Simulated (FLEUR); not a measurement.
## Energy of Se along an even scaling of the cell

System: Se (P3₁21, 3 atoms in the cell).
Method: Kohn-Sham DFT of a periodic cell, PBEsol, all-electron, no spin polarisation (FLEUR MaX-R8.1 (later development tree)).

The 5 runs differ only in the geometry, by an even scaling of the cell at fixed fractional positions. The structure derives from an entry of the Crystallography Open Database.

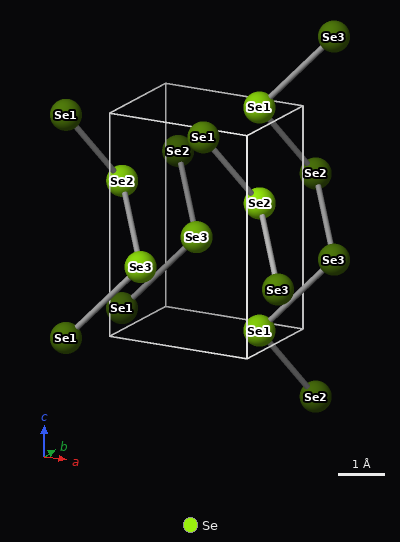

Figure 1. The structure of run 3 (ball-and-stick view of the cell of the calculation, seen at an oblique angle; neighbours outside the cell are drawn fainter; atoms are numbered from 1 in the order of the input).

### Input of run 3
```
<?xml version="1.0" encoding="UTF-8" standalone="no"?>
<fleurInput fleurInputVersion="0.39">
   <comment>
      Se                                                                                                  
   </comment>
   <calculationSetup>
      <cutoffs Kmax="4.88" Gmax="15.1" GmaxXC="15.1" numbands="0"/>
      <scfLoop itmax="60" minDistance="0.00001" maxIterBroyd="15" imix="Anderson" alpha="0.05" precondParam="0.0" spinf="2.0" sdNocoIR="T"/>
      <coreElectrons ctail="T" frcor="F" kcrel="0" coretail_lmax="0"/>
      <xcFunctional name="PBEs" relativisticCorrections="F"/>
      <magnetism jspins="1"/>
      <soc l_soc="F" theta="0.0" phi="0.0" spav="F"/>
      <expertModes spex="0" secvar="F"/>
      <geometryOptimization l_f="F" forcealpha="1.0" forcemix="BFGS" epsdisp="0.00001" epsforce="0.00001"/>
      <ldaU l_linMix="F" mixParam="0.05" spinf="1.0"/>
   </calculationSetup>
   <cell>
      <bzIntegration valenceElectrons="48.0" mode="hist" fermiSmearingEnergy="0.00183747">
         <kPointListSelection listName="default-1"/>
         <!-- k-points included here -->
         <xi:include xmlns:xi="http://www.w3.org/2001/XInclude" href="kpts.xml"> </xi:include>
      </bzIntegration>
      <!-- symmetry operations included here -->
      <xi:include xmlns:xi="http://www.w3.org/2001/XInclude" href="sym.xml"> </xi:include>
      <bulkLattice scale="1.0000000000">
         <bravaisMatrix>
            <row-1>    8.2509222052285196     0.0000000000000000     0.0000000000000000</row-1>
            <row-2>   -4.1254611026142598     7.1455082343701859     0.0000000000000000</row-2>
            <row-3>    0.0000000000000000     0.0000000000000000     9.3609473308185596</row-3>
         </bravaisMatrix>
      </bulkLattice>
   </cell>
   <atomSpecies>
      <species name="Selenium (Se)" element="Se" atomicNumber="34">
         <mtSphere radius="2.01" gridPoints="687" logIncrement="0.018"/>
         <atomicCutoffs lmax="8" lnonsphr="6"/>
         <electronConfig flipSpins="F">
            <coreConfig>(1s1/2) (2s1/2) (2p1/2) (2p3/2) (3s1/2) (3p1/2) (3p3/2)</coreConfig>
            <valenceConfig>(3d3/2) (3d5/2) (4s1/2) (4p1/2) (4p3/2)</valenceConfig>
            <stateOccupation state="(4p1/2)" spinUp="0.666667" spinDown="0.666667"/>
            <stateOccupation state="(4p3/2)" spinUp="1.333333" spinDown="1.333333"/>
         </electronConfig>
         <energyParameters s="4" p="4" d="4" f="4"/>
         <lo type="SCLO" l="2" n="3" eDeriv="0"/>
         <lo type="SCLO" l="0" n="4" eDeriv="2"/>
         <lo type="SCLO" l="1" n="4" eDeriv="2"/>
         <lo type="SCLO" l="3" n="4" eDeriv="2"/>
      </species>
   </atomSpecies>
   <atomGroups>
      <atomGroup species="Selenium (Se)">
         <relPos label="                   1">-.2254000000 -.2254000000 .0000000000</relPos>
         <relPos label="                   2">.0000000000 .2254000000 -1.000/3.000</relPos>
         <relPos label="                   3">.2254000000 .0000000000 1.000/3.000</relPos>
         <force calculate="T" relaxXYZ="TTT"/>
      </atomGroup>
   </atomGroups>
   <output dos="F" band="F" slice="F">
      <checks vchk="F" cdinf="F"/>
      <bandDOS minEnergy="-.5*Htr" maxEnergy="0.5*Htr" sigma="0.015" storeEVData="T"/>
      <vacuumDOS vacdos="F" integ="F" star="F" nstars="0" locx1="0.0" locy1="0.0" locx2="0.0" locy2="0.0" nstm="0" tworkf="0.0"/>
      <unfoldingBand unfoldBand="F" supercellX="1" supercellY="1" supercellZ="1"/>
      <plotting iplot="0" polar="F">
         <plot TwoD="T" vec1="  1.0  0.0  0.0" vec2="  0.0  1.0  0.0" vec3="  0.0  0.0  1.0" zero="  0.0  0.0  0.0" file="plot"/>
      </plotting>
      <chargeDensitySlicing numkpt="0" minEigenval="0.0" maxEigenval="0.0" nnne="0" pallst="F"/>
      <specialOutput eonly="F"/>
      <moessbauerParams electricFieldGradient="T" isomerShift="T" coreHyperfine="T" valenceHyperfine="T"/>
      <magneticCircularDichroism mcd="F" energyLo="-10.0" energyUp="0.0"/>
   </output>
  <!-- We include the file relax.xml here to enable relaxations (see documentation) -->
  <xi:include xmlns:xi="http://www.w3.org/2001/XInclude" href="relax.xml"> <xi:fallback/> </xi:include>
</fleurInput>
```

Command:
```bash
inpgen -f crystal.txt -profile fastHighL; fleur_MPI
```

Lattice vectors (Å) and fractional positions of run 3:
```
   4.366200    0.000000    0.000000
  -2.183100    3.781240    0.000000
   0.000000    0.000000    4.953600
Se  0.774600  0.774600  0.000000
Se -0.000000  0.225400  0.666667
Se  0.225400  0.000000  0.333333
```

Run 4 has the same physical settings and fractional positions; its lattice vectors (Å) are:
```
   4.423657    0.000000    0.000000
  -2.211828    3.830999    0.000000
   0.000000    0.000000    5.018786
```

### Results, with one run withheld

```csv
run,volume per atom (Å³),"free energy per atom, from the lowest run given (meV)",gap on the mesh (eV)
1,25.625,21.34,1.08
2,26.170,9.56,1.10
3,27.261,0.00,1.14
4,28.351,?,?
5,28.896,13.98,1.12
```

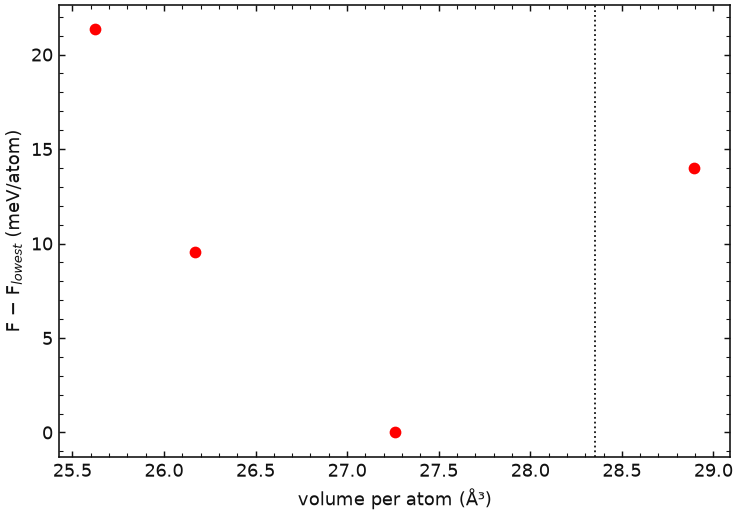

Figure 2. Free energy per atom of the runs given; the dotted line marks run 4.

What should run 4 give?

A quadratic polynomial in V^(−2/3) (the Birch–Murnaghan form), fitted to the 4 runs given, misses them by at most 0.04 meV per atom. With x = V^(−2/3) − 0.11127 Å⁻², it reads F = 1.0284 + 1984.9 x + 8.9443e+05 x² (meV per atom). At run 4 it gives 6.01 meV per atom, and the run itself gives 6.07. The fit has its minimum at 27.350 Å³ per atom, where V d²F/dV² gives 56.5 GPa. Cell shape and fractional positions are held, so this is the stiffness under even scaling; the relaxed bulk modulus wasn't computed and can be far lower in a crystal of layers, chains or molecules like this one. The gap on the mesh lies between 1.08 eV (run 1) and 1.14 eV (run 4); run 4 has 1.14 eV. These are gaps of this functional on this mesh, which can miss the band edges; they aren't the measured gap.

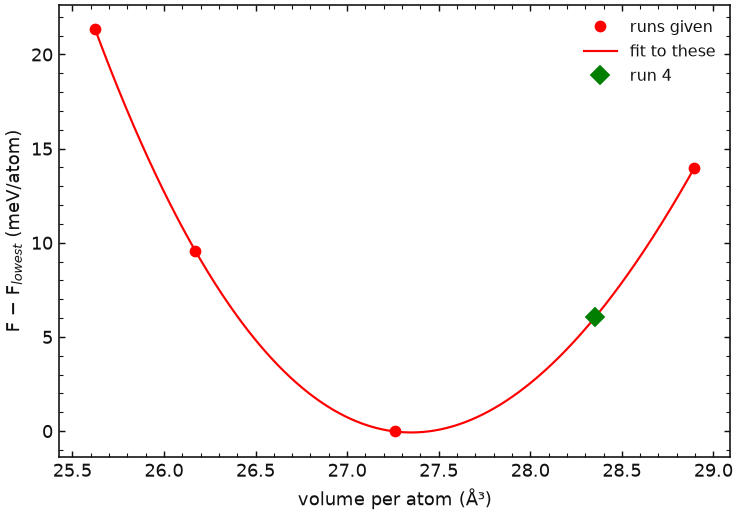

Figure 3. The fit and the withheld run.

### Output (run 4)
```
Welcome to FLEUR        (www.flapw.de)
      MaX-Release 8.1          (www.max-centre.eu)

 ========== k-point set info ==========
 Selected k-point list: default-1
 k-point list type: mesh
 7 x 7 x 6
 Number of k points: 40

 ------------Calculation Setup---------------------------
 Number of MPI-tasks      :            1
 Number of PE/node        :            1
 Number of OMP-threads    :            1
 Most efficient MPI parallelization for:
           1           2           4           5           8          10          20          40
 Additional eigenvalue parallelization possible
 Number of basis functions:         1239
 Approximate size of matrices (H+S) per k-point:         0.046 GB
 --------------------------------------------------------

 Iteration:     1   Distance:       4.58995903 me/bohr^3

 Iteration:     2   Distance:       4.33665614 me/bohr^3

 Iteration:     3   Distance:       0.87038827 me/bohr^3

 Iteration:     4   Distance:       0.21931360 me/bohr^3

 Iteration:     5   Distance:       0.13779460 me/bohr^3

 Iteration:     6   Distance:       0.04298926 me/bohr^3

 Iteration:     7   Distance:       0.01705201 me/bohr^3

 Iteration:     8   Distance:       0.00769006 me/bohr^3

 Iteration:     9   Distance:       0.00055092 me/bohr^3

 Iteration:    10   Distance:       0.00050009 me/bohr^3

 Iteration:    11   Distance:       0.00007787 me/bohr^3

 Iteration:    12   Distance:       0.00001002 me/bohr^3

 Iteration:    13   Distance:       0.00000929 me/bohr^3

 ********************************************************************
 Run finished successfully
 Stop message:
   all done
 ********************************************************************
```

Timing: 5 timed runs behind this (PBEsol equation of state; inputs of 3 atoms) took 10 to 16 min of wall time each (median 12 min), on one thread of Arm Neoverse V2. The hosts were shared with other jobs.
